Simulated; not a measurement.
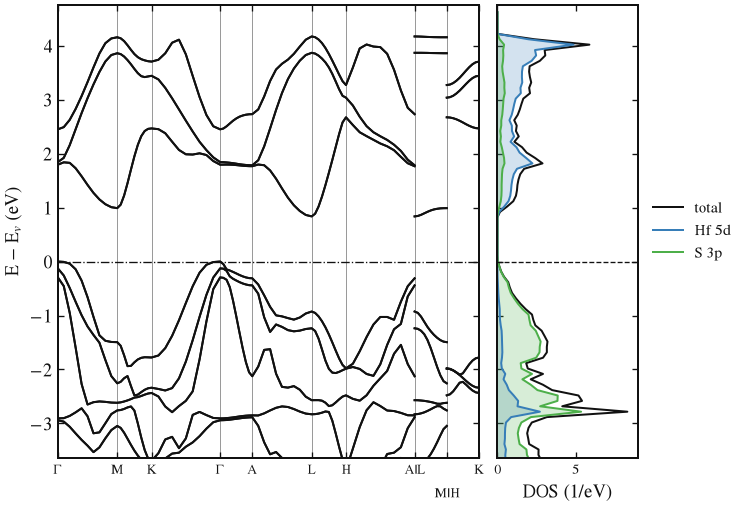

Band structure and density of states. Energies are counted from the top of the valence band. The partial curves are projected on Löwdin-orthogonalised atomic shells.

System: HfS2, space group P-3m1 (No. 164), 3 atoms in the cell.

```
Hf S
1.0
     3.60586    0.00000    0.00000
    -1.80293    3.12277    0.00000
     0.00000    0.00000    5.77039
Hf S
1 2
Direct
  0.00000 0.00000 0.00000
  0.66667 0.33333 0.74761
  0.33333 0.66667 0.25239
```

DFT PBE+D3(BJ), spin-orbit coupling, plane waves, PAW, 12×12×6 k mesh, Gaussian smearing of 0.02 eV.

Metal, semiconductor or insulator, and what is the gap?

Answer. The bands leave a gap. The gap along this path is 0.84 eV and indirect, from the valence-band top at Γ to the conduction-band bottom at L; the smallest direct gap is 1.76 eV, at L.

Where is the tallest peak in the window, and which states make it?

Answer. The tallest peak in the window is at −2.8 eV; by projected weight it is S 3p (70 %) and Hf 5d (30 %).

What are the direct gaps at M, L and A?

Answer. The direct gaps are 2.48 eV at M, 1.76 eV at L and 2.08 eV at A.

What is the character of the states on either side of the gap?

Answer. By projected weight, the top eV of the valence band is S 3p almost alone; the bottom eV of the conduction band is Hf 5d (75 %) and S 3p (20 %). The gap is of charge-transfer type, from anion p to metal d states.

Time and hardware: the PBE+D3(BJ) single point with spin-orbit coupling behind this (3 atoms in its input) needed 2.1 min on one thread of Arm Neoverse V1, with a peak memory of 0.74 GiB. Launch command: `dft run input.yaml --threads 1 --pin off --max-ram 2560MiB --backend cpu --events-out ev --progress --plain --runs-dir out`. The host was shared, so the time is rough. The program was a development build.
